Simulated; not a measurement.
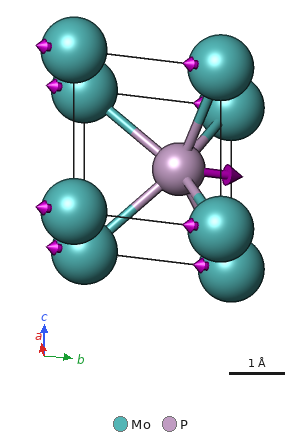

The lowest optical mode of a crystal of MoP relaxed at 40 GPa, space group P-6m2 (No. 187), at the zone centre. The purple arrows give the relative displacements of the atoms. The picture is a ball-and-stick view of the cell of the calculation, seen from a free direction.

Level of theory: DFT LDA, scalar-relativistic, plane waves, PAW. (plane-wave cutoff 420 eV; k-point mesh 18 × 18 × 14; occupations fermi dirac; smearing width 0.15 eV; target pressure 40 GPa; no spin polarisation)

The frequencies depend somewhat on the k-mesh and the smearing.

> Is the structure stable against all modes at this point?

Yes: this softest mode has a real frequency, and so have all others here. That speaks for this wave vector alone: the rest of the zone isn't judged here. This is the E′ mode (doubly degenerate; one member of the set is drawn) at 60.0 meV, the lowest optical level, infrared- and Raman-active by symmetry. The P sublattice moves against the Mo sublattice, along b; the kinetic energy is shared as P 76 %, Mo 24 %. In this calculation the crystal has no gap, so free carriers would screen its infrared response.

Timing: the LDA phonon run behind this took 96 s (wall time) on one thread of Intel Xeon at 2.7 GHz, with a peak memory of 1 GiB. The command was `dft run input.yaml --threads 1 --pin off --max-ram 3072MiB --backend cpu --events-out ev --progress --plain --runs-dir out`. The host was shared, so the time is rough. The program was a development build.
